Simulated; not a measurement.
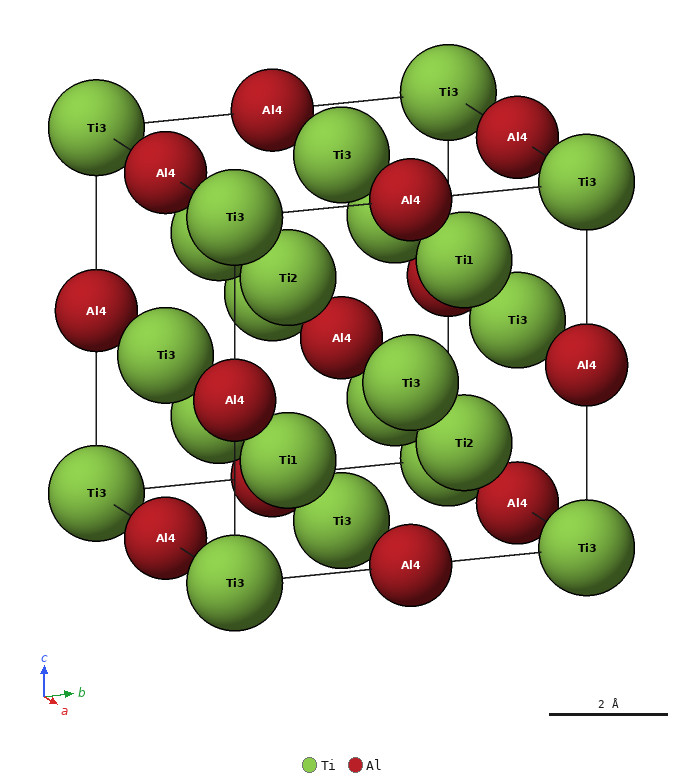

**Figure 1.** The structure (spheres-only view of the cell 4 times as large as that of the calculation, set on its symmetry axes, seen slightly off an axis; atoms are numbered from 1 in the order of the input).

## Two runs on Ti$_{3}$Al

System: Ti$_{3}$Al (4 atoms in the cell).
Method of run 1: DFT, PBE, plane waves, PAW, spin-polarised.

The structure derives from a Materials Project entry. Text and figures count atoms from 1; the logs count them from 0 in places.

**Input, run 1**
```yaml
crystal:
  lattice:
    - [0.0, 3.2306092806, 3.2306092806]
    - [3.2306092806, 0.0, 3.2306092806]
    - [3.2306092806, 3.2306092806, 0.0]
  atoms:
    - { symbol: Ti, position: [0.75, 0.75, 0.75], spin: 0.27 }
    - { symbol: Ti, position: [0.25, 0.25, 0.25], spin: 0.27 }
    - { symbol: Ti, position: [0.0, 0.0, 0.0], spin: 1.13 }
    - { symbol: Al, position: [0.5, 0.5, 0.5] }
basis:
  ecutwfc: "600 eV"
kpoints:
  mp_grid: { grid: [12, 12, 12] }
hamiltonian:
  xc: pbe
scf:
  occupations: { method: gaussian, width: 0.1 }
  convergence: { dr2_threshold: 1.0e-11 }
output:
  forces: true
  eigenvalues: true
  stress: true
magnetization:
  spin_polarized: true
```

Command:
```bash
dft run input.yaml --threads 1 --pin off --max-ram 2560MiB --backend cpu --events-out ev --progress --plain --runs-dir out
```

Hardware: 1 thread of Arm Neoverse V2, 24 GiB of memory available, shared host.

**Output, shortened to warnings, some set-up lines, iterations and results (run 1)**
```
Basis set: ecut = 600 eV, 2229 PW (Γ), exchange–correlation on 80×80×80 points (8 copies of the dense FFT grid, shifted against one another)
Symmetry: 48 space group operations
k-points: 72 of 1728
Initial density: superposition of atomic densities (chi_scale 0.1, normalization cell)
[...]
SCF iter   1: F=—  HF=-8037.840551 eV  |F-HF|=—  |Δ(HF+E_count)|=         —  Δρ=3.72e-2 (↑3.72e-2 ↓1.81e-2)  dr2=1.71e0  dr2_m=1.69e-1  M=0.938 μB ∫|m|=0.993 μB  β_m=0.30  …
SCF iter   2: F=—  HF=-8037.122470 eV  |F-HF|=—  |Δ(HF+E_count)|=   7.18e-1  Δρ=2.10e-2 (↑2.10e-2 ↓1.13e-2)  dr2=5.92e-1  dr2_m=5.14e-2  M=1.148 μB ∫|m|=1.196 μB  β_m=0.48  …
SCF iter   3: F=—  HF=-8037.034776 eV  |F-HF|=—  |Δ(HF+E_count)|=   8.77e-2  Δρ=6.88e-3 (↑6.88e-3 ↓4.80e-3)  dr2=6.68e-2  dr2_m=8.37e-3  M=1.509 μB ∫|m|=1.552 μB  β_m=0.74  …
SCF iter   4: F=—  HF=-8037.155788 eV  |F-HF|=—  |Δ(HF+E_count)|=   1.21e-1  Δρ=2.74e-3 (↑2.74e-3 ↓2.72e-3)  dr2=4.62e-3  dr2_m=3.85e-3  M=1.761 μB ∫|m|=1.815 μB  β_m=0.87  …
SCF iter   5: F=—  HF=-8037.158236 eV  |F-HF|=—  |Δ(HF+E_count)|=   2.45e-3  Δρ=1.91e-3 (↑1.91e-3 ↓1.02e-3)  dr2=1.53e-3  dr2_m=1.10e-3  M=1.899 μB ∫|m|=1.967 μB  β_m=0.94  …
[... 5 lines ...]
SCF iter  11: F=—  HF=-8037.159058 eV  |F-HF|=—  |Δ(HF+E_count)|=   3.57e-8  Δρ=2.50e-6 (↑1.41e-6 ↓2.50e-6)  dr2=7.65e-9  dr2_m=1.54e-9  M=1.969 μB ∫|m|=2.046 μB  β_m=0.99  …
SCF iter  12: F=—  HF=-8037.159058 eV  |F-HF|=—  |Δ(HF+E_count)|=   1.68e-9  Δρ=1.20e-6 (↑1.20e-6 ↓3.37e-7)  dr2=1.90e-9  dr2_m=1.71e-10  M=1.969 μB ∫|m|=2.046 μB  β_m=1.00  …
SCF iter  13: F=—  HF=-8037.159058 eV  |F-HF|=—  |Δ(HF+E_count)|=  5.00e-10  Δρ=1.65e-7 (↑1.65e-7 ↓1.58e-7)  dr2=4.45e-12  dr2_m=1.51e-11  M=1.969 μB ∫|m|=2.046 μB  β_m=1.00  …
SCF iter  14: F=-8037.159058 eV  HF=-8037.159058 eV  |F-HF|=2.73e-12  |Δ(HF+E_count)|=  1.64e-11  Δρ=6.55e-8 (↑3.51e-8 ↓6.55e-8)  dr2=7.24e-12  dr2_m=7.10e-13  M=1.969 μB …
SCF 1 converged in 14 iterations: F = -8037.159058 eV  dr2 = 7.24e-12
the search or the solves at the SCF's close seem to have found levels that the self-consistency loop had missed (the run counts 1). By its estimate they hold under 1e-12 electrons; where the run keeps them, the occupations were computed again with them
SCF converged after 14 iterations
Magnetization: 1.9691 μB (20.4845 up, 18.5155 down)
Absolute magnetization: 2.0505 μB (∫|ρ↑−ρ↓|, with the PAW one-centre terms)
Spin contamination: 0.0917 ħ² per cell (⟨S²⟩ above its minimum at these occupations)
Per-site moments (μB) at R_I (Å): [(0.24768396705448703, 1.154088254014315), (0.247683967054487, 1.154088254014315), (1.0322956690986307, 1.154088254014315), (-0.02746600723530897, 1.154088254014315)]
Free energy (F): -8037.159058 eV
Harris-Foulkes:  -8037.159058 eV  (|F-HF|=2.73e-12)
Internal energy: -8037.131980 eV  (E = F + TS)
E sigma→0 (E₀):  -8037.145519 eV
Entropy (-TS):   -0.027078 eV (-6.770 meV/atom)
Fermi energy:    11.962915 eV
--- Per-component energies (eV) ---
  E_band       = -490.645114
  E_kinetic    = 841.651534
  E_local      = -2819.877731  (includes V_loc(G=0)·N_el)
  E_nonlocal   = 36.467868
  E_hartree    = 1182.403900
  E_xc         = -332.647155
  E_vxc        = -395.442857  (∫ρ·V_xc dr)
  E_paw        = -3611.525935  (= ΣΔE_a)
  E_vpaw       = -518.251837  (= ΣTr[D̂ρ^β])
  E_aug_tail   = 0.000069  (compensation charges beyond the density's cutoff)
  E_ewald      = -3333.604530
  E_smearing   = -0.027078  (= −TS)
  E_closure    = 0.000000  (closes the sum)
  Σ components = -8037.159058   (vs F -8037.159058, Δ=0.00e0)
--- Forces (eV/Å), atoms counted from 1 ---
  atom   1  Ti     0.00000000     0.00000000     0.00000000
  atom   2  Ti    -0.00000000    -0.00000000     0.00000000
  atom   3  Ti    -0.00000000     0.00000000    -0.00000000
  atom   4  Al     0.00000000     0.00000000     0.00000000
  max |Σ_I F_I| component: 9.25e-18 eV/Å
--- Stress (GPa, compression-positive) ---
       -0.007590       0.000000      -0.000000
        0.000000      -0.007590      -0.000000
        0.000000       0.000000      -0.007590
  P = ⅓ Tr σ = -0.0076 GPa (-0.076 kbar)
```

The input of run 2 differs as follows (lines with − go, lines with + come):
```diff
-    - { symbol: Ti, position: [0.75, 0.75, 0.75], spin: 0.27 }
-    - { symbol: Ti, position: [0.25, 0.25, 0.25], spin: 0.27 }
-    - { symbol: Ti, position: [0.0, 0.0, 0.0], spin: 1.13 }
+    - { symbol: Ti, position: [0.75, 0.75, 0.75], spin: 0.31 }
+    - { symbol: Ti, position: [0.25, 0.25, 0.25], spin: 0.31 }
+    - { symbol: Ti, position: [0.0, 0.0, 0.0], spin: 1.16 }
-  ecutwfc: "600 eV"
+  ecutwfc: 420
+  precision: f64
-  convergence: { dr2_threshold: 1.0e-11 }
+  eigensolver: { kind: davidson }
```

How does run 2 compare with run 1?

With the same functional and potentials, run 2 lies 1.0 meV per atom higher (other lines of the input change too). The number of SCF iterations is the same. The plane waves at Γ go from 2229 to 1363.

**Output, shortened to warnings, some set-up lines, iterations and results (run 2)**
```
Basis set: ecut = 420 eV, 1363 PW (Γ), exchange–correlation on 64×64×64 points (8 copies of the dense FFT grid, shifted against one another)
Symmetry: 48 space group operations
k-points: 72 of 1728
Initial density: superposition of atomic densities (chi_scale 0.1, normalization cell)
[...]
SCF iter   1: F=—  HF=-8037.813535 eV  |F-HF|=—  |Δ(HF+E_count)|=         —  Δρ=3.79e-2 (↑3.79e-2 ↓1.74e-2)  dr2=1.65e0  dr2_m=1.90e-1  M=0.968 μB ∫|m|=1.026 μB  β_m=0.30  …
SCF iter   2: F=—  HF=-8037.207748 eV  |F-HF|=—  |Δ(HF+E_count)|=   6.06e-1  Δρ=2.40e-2 (↑2.40e-2 ↓1.23e-2)  dr2=7.97e-1  dr2_m=6.34e-2  M=1.144 μB ∫|m|=1.198 μB  β_m=0.57  …
SCF iter   3: F=—  HF=-8036.964496 eV  |F-HF|=—  |Δ(HF+E_count)|=   2.43e-1  Δρ=1.11e-2 (↑1.11e-2 ↓6.93e-3)  dr2=2.25e-1  dr2_m=1.13e-2  M=1.604 μB ∫|m|=1.646 μB  β_m=0.71  …
SCF iter   4: F=—  HF=-8037.141159 eV  |F-HF|=—  |Δ(HF+E_count)|=   1.77e-1  Δρ=5.98e-3 (↑5.98e-3 ↓3.06e-3)  dr2=3.40e-2  dr2_m=9.33e-3  M=1.661 μB ∫|m|=1.711 μB  β_m=0.83  …
SCF iter   5: F=—  HF=-8037.152972 eV  |F-HF|=—  |Δ(HF+E_count)|=   1.18e-2  Δρ=2.72e-3 (↑2.15e-3 ↓2.72e-3)  dr2=5.87e-3  dr2_m=2.51e-3  M=1.790 μB ∫|m|=1.849 μB  β_m=0.91  …
[... 5 lines ...]
SCF iter  11: F=—  HF=-8037.154882 eV  |F-HF|=—  |Δ(HF+E_count)|=   9.42e-7  Δρ=2.96e-5 (↑2.96e-5 ↓7.11e-6)  dr2=1.18e-6  dr2_m=1.06e-7  M=1.967 μB ∫|m|=2.043 μB  β_m=1.00  …
SCF iter  12: F=—  HF=-8037.154882 eV  |F-HF|=—  |Δ(HF+E_count)|=   2.35e-7  Δρ=5.92e-6 (↑5.92e-6 ↓3.40e-6)  dr2=7.11e-8  dr2_m=6.03e-9  M=1.967 μB ∫|m|=2.043 μB  β_m=1.00  …
SCF iter  13: F=—  HF=-8037.154882 eV  |F-HF|=—  |Δ(HF+E_count)|=   2.20e-8  Δρ=8.55e-7 (↑8.55e-7 ↓7.35e-7)  dr2=2.63e-9  dr2_m=4.17e-11  M=1.967 μB ∫|m|=2.043 μB  β_m=0.96  …
SCF iter  14: F=-8037.154882 eV  HF=-8037.154882 eV  |F-HF|=5.46e-12  |Δ(HF+E_count)|=   1.97e-9  Δρ=2.63e-7 (↑1.66e-7 ↓2.63e-7)  dr2=2.66e-11  dr2_m=2.25e-11  M=1.967 μB …
SCF 1 converged in 14 iterations: F = -8037.154882 eV  dr2 = 2.66e-11
  Residual-converged pass: ⟨swp⟩=2.0  Hψ=4576  notcnv=0  max |occ|·‖R‖ = 6.5e-6 eV (tolerance 6.7e-6 eV)  dr2=1.94e-11  dr2_m=2.36e-11  dr2_onsite=1.54e-11  max |Δocc| = 5.7e-9
the search or the solves at the SCF's close seem to have found levels that the self-consistency loop had missed (the run counts 1). By its estimate they hold under 1e-12 electrons; where the run keeps them, the occupations were computed again with them
SCF converged after 14 iterations
Magnetization: 1.9674 μB (20.4837 up, 18.5163 down)
Absolute magnetization: 2.0482 μB (∫|ρ↑−ρ↓|, with the PAW one-centre terms)
Spin contamination: 0.0916 ħ² per cell (⟨S²⟩ above its minimum at these occupations)
Per-site moments (μB) at R_I (Å): [(0.24738509087210003, 1.154088254014315), (0.24738509087210003, 1.154088254014315), (1.031645960507989, 1.154088254014315), (-0.0274259223203349, 1.154088254014315)]
Free energy (F): -8037.154882 eV
Harris-Foulkes:  -8037.154882 eV  (|F-HF|=5.46e-12)
Internal energy: -8037.127807 eV  (E = F + TS)
E sigma→0 (E₀):  -8037.141344 eV
Entropy (-TS):   -0.027075 eV (-6.769 meV/atom)
Fermi energy:    11.963347 eV
--- Per-component energies (eV) ---
  E_band       = -490.615183
  E_kinetic    = 841.616388
  E_local      = -2819.825085  (includes V_loc(G=0)·N_el)
  E_nonlocal   = 36.433721
  E_hartree    = 1182.370442
  E_xc         = -332.640790
  E_vxc        = -395.434380  (∫ρ·V_xc dr)
  E_paw        = -3611.478324  (= ΣΔE_a)
  E_vpaw       = -518.147088  (= ΣTr[D̂ρ^β])
  E_aug_tail   = 0.000372  (compensation charges beyond the density's cutoff)
  E_ewald      = -3333.604530
  E_smearing   = -0.027075  (= −TS)
  E_closure    = 0.000000  (closes the sum)
  Σ components = -8037.154882   (vs F -8037.154882, Δ=0.00e0)
--- Forces (eV/Å), atoms counted from 1 ---
  atom   1  Ti     0.00000000    -0.00000000    -0.00000000
  atom   2  Ti    -0.00000000     0.00000000     0.00000000
  atom   3  Ti    -0.00000000    -0.00000000     0.00000000
  atom   4  Al     0.00000000    -0.00000000     0.00000000
  max |Σ_I F_I| component: 2.78e-17 eV/Å
--- Stress (GPa, compression-positive) ---
       -0.000230       0.000000      -0.000000
        0.000000      -0.000230       0.000000
       -0.000000       0.000000      -0.000230
  P = ⅓ Tr σ = -0.0002 GPa (-0.002 kbar)
```

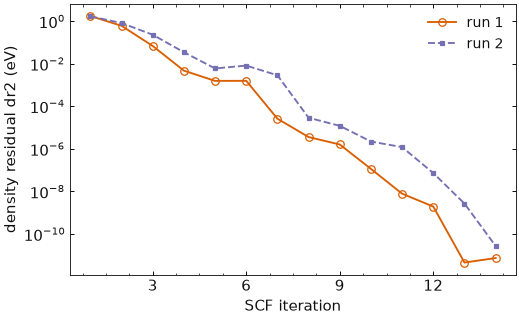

**Figure 2.** Convergence of the two runs: density residual dr2 against the SCF iteration. Run 1 takes 14 iterations in all, and run 2 takes 14.

**The two runs side by side**

```csv
quantity,run 1,run 2
outcome,converged,converged
free energy per atom (eV),−2009.2898,−2009.2887
"energy per atom, smearing taken to zero (eV)",−2009.2864,−2009.2853
gap on the mesh (eV),0.00,0.00
net moment of the cell (μB),1.97,1.97
absolute moment of the cell (μB),2.05,2.05
pressure (GPa),−0.01,0.00
largest force (eV/Å),0.000,0.000
SCF iterations,14,14
irreducible k-points,72,72
plane waves at Γ,2229,1363
wall time (shared host),32 s,25 s
```
